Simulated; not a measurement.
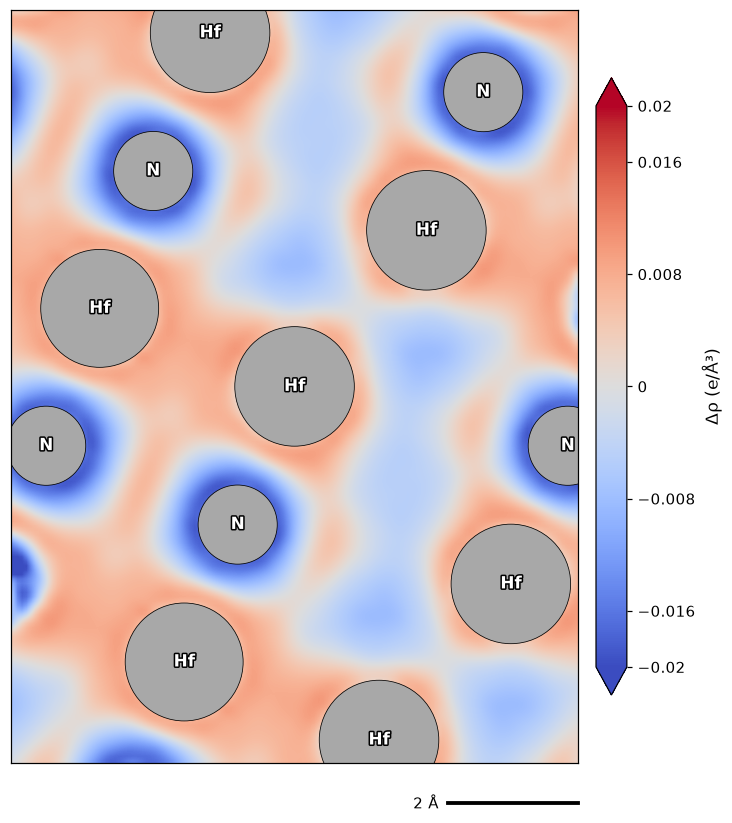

Hf$_{3}$N$_{2}$. Difference of the valence pseudo-densities of two functionals at the same geometry, on the (101̄) plane of the calculation cell: PBE less r2SCAN.

Both computed with an electronic-structure code (plane waves, PAW), on the same k-point mesh. Grey discs cover the atomic cores.

What does the difference map show?

Answer. Against r2SCAN, PBE gives more density around Hf (+0.005 e/Å³ on average at 1.2 Å from the nucleus), less density around N (−0.015 e/Å³ on average at 0.8 Å from the nucleus), less density in the space between the atoms (−0.003 e/Å³ on average) and a change of +0.008 e/Å³ at the midpoint of Hf–Hf.

Time and hardware: of two timed runs behind this, the shorter needed 3.8 min of wall time and the longer 6 min, on one thread of Intel Xeon Platinum 8259CL (Skylake/Cascade Lake). Shared hosts; development build.
